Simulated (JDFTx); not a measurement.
# Geometry relaxation of Cu (part 2 of 2)

The same run, continued: Cu (I4/mmm, 1 atom in the cell); Kohn-Sham DFT of a periodic cell, TPSS, SG15-PBE-1.2, no spin polarisation (JDFTx 1.7.0 (patched build)); cutoff 1360.57 eV, 6×6×6 k-mesh, fermi-dirac of 0.05 eV. The structure derives from a Materials Project entry.

Geometry of the input (Å; fractional positions):
```
-1.4428  1.4428  1.3761
1.4428  -1.4428  1.3761
1.4428  1.4428  -1.3761
Cu 0.0000  0.0000  0.0000
```

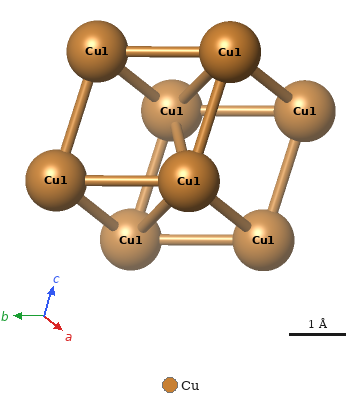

**Figure 1.** The geometry at step 4 of the log (ball-and-stick view of the cell of the calculation, seen at an oblique angle; atoms are numbered from 1 in the order of the input).

The program's output, continued
```
# Energy components:
   Eewald =     -121.9206391782149410
       EH =       53.5332136931865747
     Eloc =     -118.3189243111562661
      Enl =      -61.9079941139338885
      Exc =      -17.3567364953330738
       KE =       83.4474624950067323
-------------------------------------
     Etot =     -182.5236179104448411
       TS =        0.0004010078928264
-------------------------------------
        F =     -182.5240189183376742

LatticeMinimize: Iter:   2  F: -182.524018918337674  |grad|_K:  3.638e-04  alpha:  1.000e+00  linmin: -6.457e-01

-------- Electronic minimization -----------
Will mix electronic and kinetic density at each iteration.
	FillingsUpdate:  mu: +0.664350709  nElectrons: 19.000000
	FillingsUpdate:  mu: +0.662507284  nElectrons: 19.000000
SCF: Cycle:  0   F: -182.523965374265345   dF: -1.130e-04   |Residual|: 8.919e-02   |deigs|: 8.985e-06
	FillingsUpdate:  mu: +0.664075744  nElectrons: 19.000000
SCF: Cycle:  1   F: -182.524013265795219   dF: -4.789e-05   |Residual|: 1.948e-02   |deigs|: 2.399e-03
	FillingsUpdate:  mu: +0.663530452  nElectrons: 19.000000
[... 6 further cycles ...]
SCF: Cycle:  8   F: -182.524020537741677   dF: -7.873e-11   |Residual|: 3.389e-05   |deigs|: 3.436e-08
	FillingsUpdate:  mu: +0.663558771  nElectrons: 19.000000
SCF: Cycle:  9   F: -182.524020537793120   dF: -5.144e-11   |Residual|: 3.089e-05   |deigs|: 2.552e-07
SCF: Converged (|Delta E|<1.000000e-09 for 2 iters).

Setting wave functions to eigenvectors of Hamiltonian
# Lattice vectors:
R =
[     -2.74005      2.74005      2.74005  ]
[      2.74005     -2.74005      2.74005  ]
[      2.60579      2.60579     -2.60579  ]
unit cell volume = 78.2554

# Strain tensor in Cartesian coordinates:
[   0.00497406            0            0  ]
[            0   0.00497406            0  ]
[            0            0    0.0020648  ]

# Stress tensor in Cartesian coordinates [Eh/a0^3]:
[ -6.97679e-06            0            0  ]
[            0 -6.97679e-06            0  ]
[            0            0  1.25885e-05  ]

# Ionic positions in cartesian coordinates:
ion Cu   0.000000000000000   0.000000000000000   0.000000000000000 1

# Forces in Cartesian coordinates:
force Cu  -0.000000000000000   0.000000000000000  -0.000000000000000 1

# Energy components:
   Eewald =     -121.8840012377928019
       EH =       53.5574668259616402
     Eloc =     -118.3796719671490223
      Enl =      -61.9083589593629355
      Exc =      -17.3565415880812211
       KE =       83.4474835386812828
-------------------------------------
     Etot =     -182.5236233877430436
       TS =        0.0003971500500865
-------------------------------------
        F =     -182.5240205377931204

LatticeMinimize: Iter:   3  F: -182.524020537793120  |grad|_K:  2.938e-04  alpha:  1.000e+00  linmin: -9.223e-01

-------- Electronic minimization -----------
Will mix electronic and kinetic density at each iteration.
	FillingsUpdate:  mu: +0.663558771  nElectrons: 19.000000
	FillingsUpdate:  mu: +0.663453935  nElectrons: 19.000000
SCF: Cycle:  0   F: -182.524012637586992   dF: -2.427e-04   |Residual|: 4.917e-02   |deigs|: 1.328e-05
	FillingsUpdate:  mu: +0.663509992  nElectrons: 19.000000
SCF: Cycle:  1   F: -182.524020365128905   dF: -7.728e-06   |Residual|: 1.888e-02   |deigs|: 3.277e-04
	FillingsUpdate:  mu: +0.663453252  nElectrons: 19.000000
[... 5 further cycles ...]
SCF: Cycle:  7   F: -182.524022193632959   dF: -2.925e-10   |Residual|: 1.598e-05   |deigs|: 3.934e-07
	FillingsUpdate:  mu: +0.663471988  nElectrons: 19.000000
SCF: Cycle:  8   F: -182.524022193710692   dF: -7.773e-11   |Residual|: 4.728e-06   |deigs|: 9.040e-08
SCF: Converged (|Delta E|<1.000000e-09 for 2 iters).

Setting wave functions to eigenvectors of Hamiltonian
# Lattice vectors:
R =
[     -2.74168      2.74168      2.74168  ]
[      2.74168     -2.74168      2.74168  ]
[      2.60281      2.60281     -2.60281  ]
unit cell volume = 78.2594

# Strain tensor in Cartesian coordinates:
[    0.0055743            0            0  ]
[            0    0.0055743            0  ]
[            0            0  0.000919654  ]

# Stress tensor in Cartesian coordinates [Eh/a0^3]:
[ -6.09809e-06            0            0  ]
[            0 -6.09809e-06            0  ]
[            0            0  1.06149e-05  ]

# Ionic positions in cartesian coordinates:
ion Cu   0.000000000000000   0.000000000000000   0.000000000000000 1

# Forces in Cartesian coordinates:
force Cu  -0.000000000000000  -0.000000000000000  -0.000000000000000 1

# Energy components:
   Eewald =     -121.8813719449569248
       EH =       53.5594926202485837
     Eloc =     -118.3843472364652740
      Enl =      -61.9083963420101213
      Exc =      -17.3565488219978725
       KE =       83.4475418092219741
-------------------------------------
     Etot =     -182.5236299159596172
       TS =        0.0003922777510673
-------------------------------------
        F =     -182.5240221937106924

LatticeMinimize: Iter:   4  F: -182.524022193710692  |grad|_K:  2.512e-04  alpha:  1.000e+00  linmin: -9.990e-01

-------- Electronic minimization -----------
Will mix electronic and kinetic density at each iteration.
	FillingsUpdate:  mu: +0.663471988  nElectrons: 19.000000
	FillingsUpdate:  mu: +0.664236895  nElectrons: 19.000000
SCF: Cycle:  0   F: -182.523733293012441   dF: -7.342e-03   |Residual|: 2.715e-01   |deigs|: 4.028e-04
	FillingsUpdate:  mu: +0.663338638  nElectrons: 19.000000
SCF: Cycle:  1   F: -182.523973267792456   dF: -2.400e-04   |Residual|: 1.029e-01   |deigs|: 2.245e-03
	FillingsUpdate:  mu: +0.663784324  nElectrons: 19.000000
[... 6 further cycles ...]
SCF: Cycle:  8   F: -182.524026300233061   dF: -4.531e-10   |Residual|: 2.977e-05   |deigs|: 2.520e-07
	FillingsUpdate:  mu: +0.663524792  nElectrons: 19.000000
SCF: Cycle:  9   F: -182.524026300362578   dF: -1.295e-10   |Residual|: 7.708e-06   |deigs|: 3.096e-07
SCF: Converged (|Delta E|<1.000000e-09 for 2 iters).

Setting wave functions to eigenvectors of Hamiltonian
# Lattice vectors:
R =
[     -2.75011      2.75011      2.75011  ]
[      2.75011     -2.75011      2.75011  ]
[      2.58595      2.58595     -2.58595  ]
unit cell volume = 78.2313

# Strain tensor in Cartesian coordinates:
[   0.00866569            0            0  ]
[            0   0.00866569            0  ]
[            0            0  -0.00556315  ]

# Stress tensor in Cartesian coordinates [Eh/a0^3]:
[ -2.92281e-06            0            0  ]
[            0 -2.92281e-06            0  ]
[            0            0 -3.93015e-06  ]

# Ionic positions in cartesian coordinates:
ion Cu   0.000000000000000   0.000000000000000   0.000000000000000 1

# Forces in Cartesian coordinates:
force Cu  -0.000000000000000  -0.000000000000000  -0.000000000000000 1

# Energy components:
   Eewald =     -121.8923547245106960
       EH =       53.5542474508198154
     Eloc =     -118.3683830583541408
      Enl =      -61.9084909632610731
      Exc =      -17.3567617877071747
       KE =       83.4480848794534893
-------------------------------------
     Etot =     -182.5236582035597905
       TS =        0.0003680968027862
-------------------------------------
        F =     -182.5240263003625785

LatticeMinimize: Iter:   5  F: -182.524026300362578  |grad|_K:  1.047e-04  alpha:  1.000e+00  linmin:  1.682e-01

-------- Electronic minimization -----------
Will mix electronic and kinetic density at each iteration.
	FillingsUpdate:  mu: +0.663524792  nElectrons: 19.000000
	FillingsUpdate:  mu: +0.656044116  nElectrons: 19.000000
SCF: Cycle:  0   F: -182.523120109453430   dF: +4.795e-04   |Residual|: 3.479e-01   |deigs|: 2.727e-05
	FillingsUpdate:  mu: +0.662726879  nElectrons: 19.000000
SCF: Cycle:  1   F: -182.523879714227832   dF: -7.596e-04   |Residual|: 7.941e-02   |deigs|: 1.003e-02
	FillingsUpdate:  mu: +0.660329490  nElectrons: 19.000000
[... 5 further cycles ...]
SCF: Cycle:  7   F: -182.524024466512770   dF: -6.217e-10   |Residual|: 8.903e-05   |deigs|: 3.477e-06
	FillingsUpdate:  mu: +0.660452117  nElectrons: 19.000000
SCF: Cycle:  8   F: -182.524024466608694   dF: -9.592e-11   |Residual|: 3.728e-05   |deigs|: 3.175e-07
SCF: Converged (|Delta E|<1.000000e-09 for 2 iters).

Setting wave functions to eigenvectors of Hamiltonian
LatticeMinimize: 	Wolfe criterion not satisfied: alpha: 1  (E-E0)/|gdotd0|: 1.90829  gdotd/gdotd0: -4.79664 (taking cubic step)

-------- Electronic minimization -----------
Will mix electronic and kinetic density at each iteration.
	FillingsUpdate:  mu: +0.660452117  nElectrons: 19.000000
	FillingsUpdate:  mu: +0.666805683  nElectrons: 19.000000
SCF: Cycle:  0   F: -182.523393947581070   dF: +3.390e-04   |Residual|: 2.898e-01   |deigs|: 1.879e-05
	FillingsUpdate:  mu: +0.661107217  nElectrons: 19.000000
SCF: Cycle:  1   F: -182.523924314365047   dF: -5.304e-04   |Residual|: 6.691e-02   |deigs|: 8.357e-03
	FillingsUpdate:  mu: +0.663088287  nElectrons: 19.000000
[... 5 further cycles ...]
SCF: Cycle:  7   F: -182.524026385551423   dF: -3.653e-10   |Residual|: 6.801e-05   |deigs|: 2.289e-06
	FillingsUpdate:  mu: +0.663001393  nElectrons: 19.000000
SCF: Cycle:  8   F: -182.524026385629327   dF: -7.790e-11   |Residual|: 2.473e-05   |deigs|: 3.770e-07
SCF: Converged (|Delta E|<1.000000e-09 for 2 iters).

Setting wave functions to eigenvectors of Hamiltonian
# Lattice vectors:
R =
[     -2.75058      2.75058      2.75058  ]
[      2.75058     -2.75058      2.75058  ]
[      2.58667      2.58667     -2.58667  ]
unit cell volume = 78.2797

# Strain tensor in Cartesian coordinates:
[   0.00883759            0            0  ]
[            0   0.00883759            0  ]
[            0            0  -0.00528705  ]

# Stress tensor in Cartesian coordinates [Eh/a0^3]:
[  2.00397e-07            0            0  ]
[            0  2.00397e-07            0  ]
[            0            0  -4.1245e-07  ]

# Ionic positions in cartesian coordinates:
ion Cu   0.000000000000000   0.000000000000000   0.000000000000000 1

# Forces in Cartesian coordinates:
force Cu  -0.000000000000000  -0.000000000000000  -0.000000000000000 1

# Energy components:
   Eewald =     -121.8672743894297383
       EH =       53.5706336216020986
     Eloc =     -118.4097248548713708
      Enl =      -61.9087019384924702
      Exc =      -17.3566099380124470
       KE =       83.4480194228505638
-------------------------------------
     Etot =     -182.5236580763533993
       TS =        0.0003683092759353
-------------------------------------
        F =     -182.5240263856293268

LatticeMinimize: Iter:   6  F: -182.524026385629327  |grad|_K:  9.195e-06  alpha:  1.710e-01  linmin: -2.526e-01

-------- Electronic minimization -----------
Will mix electronic and kinetic density at each iteration.
	FillingsUpdate:  mu: +0.663001393  nElectrons: 19.000000
	FillingsUpdate:  mu: +0.663002865  nElectrons: 19.000000
SCF: Cycle:  0   F: -182.524026359112554   dF: -4.109e-07   |Residual|: 2.015e-03   |deigs|: 2.288e-08
	FillingsUpdate:  mu: +0.663003294  nElectrons: 19.000000
SCF: Cycle:  1   F: -182.524026383819375   dF: -2.471e-08   |Residual|: 8.124e-04   |deigs|: 1.206e-05
	FillingsUpdate:  mu: +0.663003688  nElectrons: 19.000000
SCF: Cycle:  2   F: -182.524026387406849   dF: -3.587e-09   |Residual|: 1.094e-04   |deigs|: 7.760e-06
	FillingsUpdate:  mu: +0.663003884  nElectrons: 19.000000
SCF: Cycle:  3   F: -182.524026387654999   dF: -2.481e-10   |Residual|: 3.916e-05   |deigs|: 4.416e-07
	FillingsUpdate:  mu: +0.663003793  nElectrons: 19.000000
SCF: Cycle:  4   F: -182.524026387717186   dF: -6.219e-11   |Residual|: 9.296e-06   |deigs|: 4.501e-07
SCF: Converged (|Delta E|<1.000000e-09 for 2 iters).

Setting wave functions to eigenvectors of Hamiltonian
# Lattice vectors:
R =
[     -2.75051      2.75051      2.75051  ]
[      2.75051     -2.75051      2.75051  ]
[      2.58679      2.58679     -2.58679  ]
unit cell volume = 78.2797

# Strain tensor in Cartesian coordinates:
[     0.008813            0            0  ]
[            0     0.008813            0  ]
[            0            0  -0.00523902  ]

# Stress tensor in Cartesian coordinates [Eh/a0^3]:
[  7.46436e-08            0            0  ]
[            0  7.46436e-08            0  ]
[            0            0 -1.55253e-07  ]

# Ionic positions in cartesian coordinates:
ion Cu   0.000000000000000   0.000000000000000   0.000000000000000 1

# Forces in Cartesian coordinates:
force Cu   0.000000000000000   0.000000000000000   0.000000000000000 1

# Energy components:
   Eewald =     -121.8673239900721086
       EH =       53.5705752080129969
     Eloc =     -118.4096136479483192
      Enl =      -61.9086898720600374
      Exc =      -17.3566076951991803
       KE =       83.4480020877538635
-------------------------------------
     Etot =     -182.5236579095127354
       TS =        0.0003684782044386
-------------------------------------
        F =     -182.5240263877171856

LatticeMinimize: Iter:   7  F: -182.524026387717186  |grad|_K:  3.450e-06  alpha:  1.000e+00  linmin: -9.997e-01
LatticeMinimize: Converged (|Delta F|<1.000000e-06 for 2 iters).

Dumping 'run.eigStats' ...
	eMin: -3.503439 at state 0 ( [ +0.000000 +0.000000 +0.000000 ] spin 0 )
	HOMO: +0.661431 at state 6 ( [ +0.000000 +0.166667 +0.333333 ] spin 0 )
	mu  : +0.663004
	LUMO: +0.665014 at state 8 ( [ +0.000000 +0.333333 +0.166667 ] spin 0 )
	eMax: +1.951298 at state 14 ( [ +0.166667 +0.166667 +0.333333 ] spin 0 )
	HOMO-LUMO gap: +0.003583
	Optical gap  : +0.078699 at state 8 ( [ +0.000000 +0.333333 +0.166667 ] spin 0 )
Done!
```

Trajectory as extended XYZ (Å, eV, eV/Å), 8 frames, from step=0 to step=7
```
1
Lattice="-1.4428 1.4428 1.3761 1.4428 -1.4428 1.3761 1.4428 1.4428 -1.3761" Properties=species:S:1:pos:R:3:forces:R:3 step=0 energy=-4966.73069
Cu    0.0000    0.0000    0.0000    0.0000   0.0000   0.0000
1
Lattice="-1.4442 1.4442 1.3770 1.4442 -1.4442 1.3770 1.4442 1.4442 -1.3770" Properties=species:S:1:pos:R:3:forces:R:3 step=1 energy=-4966.73102
Cu    0.0000    0.0000    0.0000    0.0000   0.0000   0.0000
1
Lattice="-1.4489 1.4489 1.3797 1.4489 -1.4489 1.3797 1.4489 1.4489 -1.3797" Properties=species:S:1:pos:R:3:forces:R:3 step=2 energy=-4966.73158
Cu    0.0000    0.0000    0.0000    0.0000   0.0000   0.0000
1
Lattice="-1.4500 1.4500 1.3789 1.4500 -1.4500 1.3789 1.4500 1.4500 -1.3789" Properties=species:S:1:pos:R:3:forces:R:3 step=3 energy=-4966.73162
Cu    0.0000    0.0000    0.0000    0.0000   0.0000   0.0000
1
Lattice="-1.4508 1.4508 1.3773 1.4508 -1.4508 1.3773 1.4508 1.4508 -1.3773" Properties=species:S:1:pos:R:3:forces:R:3 step=4 energy=-4966.73167
Cu    0.0000    0.0000    0.0000    0.0000   0.0000   0.0000
1
Lattice="-1.4553 1.4553 1.3684 1.4553 -1.4553 1.3684 1.4553 1.4553 -1.3684" Properties=species:S:1:pos:R:3:forces:R:3 step=5 energy=-4966.73178
Cu    0.0000    0.0000    0.0000    0.0000   0.0000   0.0000
1
Lattice="-1.4555 1.4555 1.3688 1.4555 -1.4555 1.3688 1.4555 1.4555 -1.3688" Properties=species:S:1:pos:R:3:forces:R:3 step=6 energy=-4966.73178
Cu    0.0000    0.0000    0.0000    0.0000   0.0000   0.0000
1
Lattice="-1.4555 1.4555 1.3689 1.4555 -1.4555 1.3689 1.4555 1.4555 -1.3689" Properties=species:S:1:pos:R:3:forces:R:3 step=7 energy=-4966.73178
Cu    0.0000    0.0000    0.0000    0.0000   0.0000   0.0000
```

Key numbers

- outcome: converged
- space group (tolerance 0.01 Å): I4/mmm (139)
- electrons treated: 19
- free energy: −4966.7318 eV
- Fermi energy: 18.041 eV
- gap on the k-point mesh: none (metallic)
- pressure: 0.00 GPa
- final volume: 11.60 Å³
- largest force (length of the vector) at the end: under 0.001 eV/Å
- final cell: a = 2.472 Å, b = 2.472 Å, c = 2.472 Å, α = 107.86°, β = 107.86°, γ = 112.75°

Points of doubt noted for this run: coarse mesh; metagga forces on grid. The k-point mesh may be coarse for a cell of this size, so the results may not be converged.

Hardware used: one thread of Arm Neoverse V2. The host was shared with other jobs.
